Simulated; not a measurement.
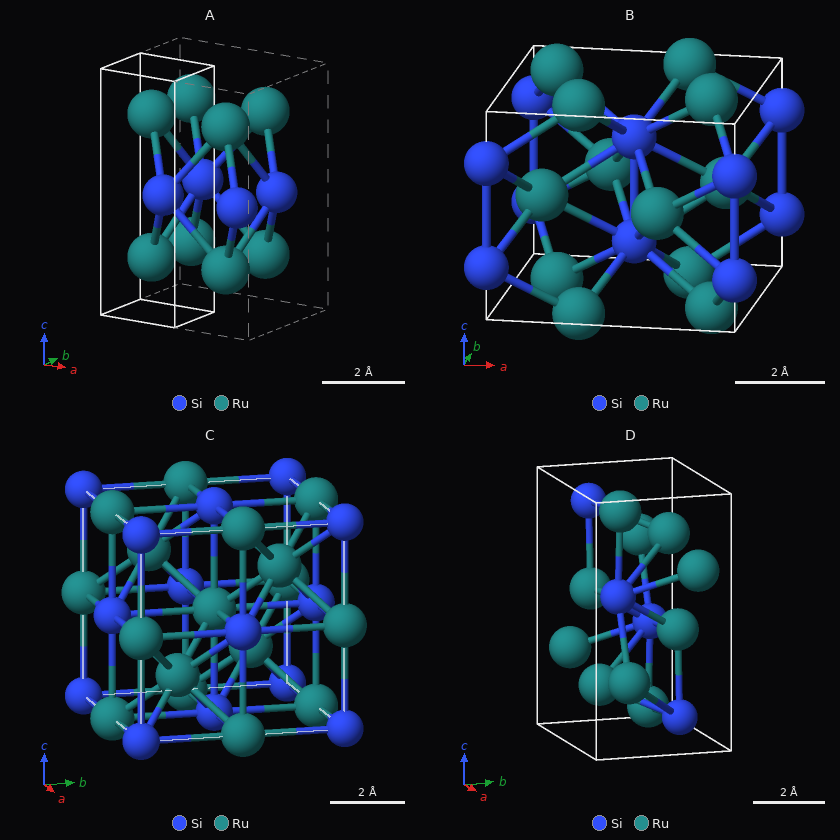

Four structures of SiRu₂, each relaxed to rest (conventional cells in solid outline, small ones repeated, each panel with its own scale). Method: DFT PBE, scalar-relativistic, plane waves, PAW, without spin polarisation.

Name the structure in each panel.

A: 3 atoms a cell on a primitive hexagonal lattice, P-6m2; B: 12 atoms a cell on a body-centred tetragonal lattice, I4/mcm; C: 12 atoms a cell on a face-centred cubic lattice, F-43m; D: 12 atoms a cell on a primitive orthorhombic lattice, Pnma.

Which of these is lowest in energy, and how far above it do the others lie?

D, then B (+119 meV/atom), A (+366 meV/atom) and C (+405 meV/atom), energies at zero smearing.

Collect the results in a table.

| panel | structure | E − E(lowest) (meV/atom) | volume (Å³/atom) | gap (eV) |
| --- | --- | --- | --- | --- |
| D | Pnma | 0 | 13.3 | metal |
| B | I4/mcm | 119 | 13.3 | metal |
| A | P-6m2 | 366 | 14.1 | metal |
| C | F-43m | 405 | 15.8 | metal |

Some of these may be structure types tried for this composition rather than known phases, and the most stable form need not be among them. Gaps are taken on the k-mesh, the band path or extra points of each run.

Run times: 4 timed runs behind this (PBE cell relaxation; inputs of 3 to 12 atoms) took 29 s to 5.6 min of wall time each, on one thread of Intel Xeon 6975P-C (Granite Rapids) or Intel Xeon Platinum 8488C (Sapphire Rapids). The hosts were shared, so the times are rough. The program was a development build.
